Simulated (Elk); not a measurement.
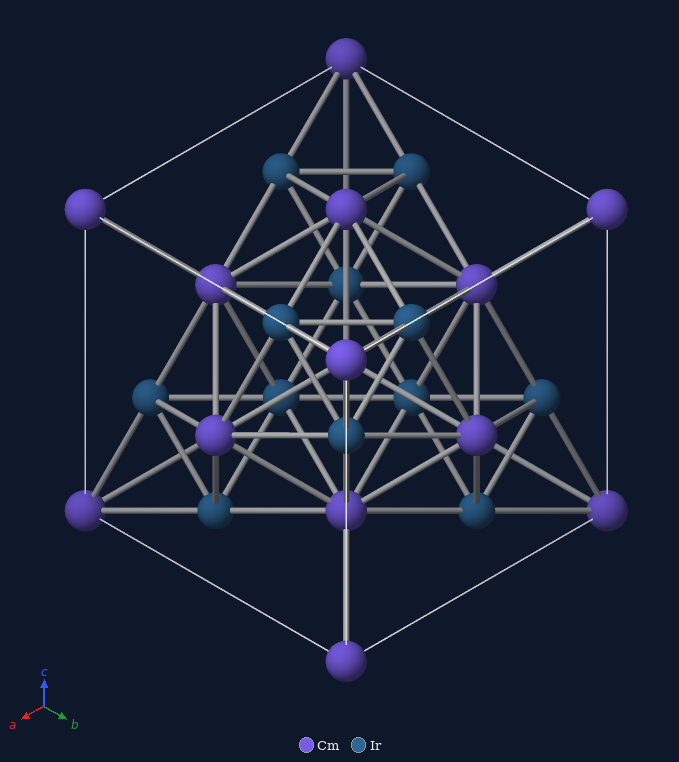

The image is a ball-and-stick drawing of a crystal, viewed along [111]. Lines trace the edges of the conventional unit cell.

The lattice constants are a = 7.68 Å, b = 7.68 Å, c = 7.68 Å, α = 90.00°, β = 90.00°, γ = 90.00°.

Bonds are drawn for Cm–Cm up to 3.65 Å, Cm–Ir up to 3.57 Å, Ir–Ir up to 3.04 Å (cut-off distances).

The composition is CmIr2.

Question: Lattice type?

Answer: Face-centred cubic.

Question: What are the neighbours of Ir?

Answer: Six Cm and six Ir (about 3.2 Å to Cm, 2.7 Å to Ir).

Question: Does the bonding give isolated units, chains, sheets or a framework?

Answer: The bonds build a three-dimensional framework.

The initial geometry was a structure as deposited in the Crystallography Open Database. The cell was then strained or its atoms displaced on purpose. It was the input of a calculation with Elk.

The Elk run behind this (6 atoms in its input) took 12 min of wall time on 2 threads (processor not recorded). Launch command: `OMP_NUM_THREADS=2 elk`.
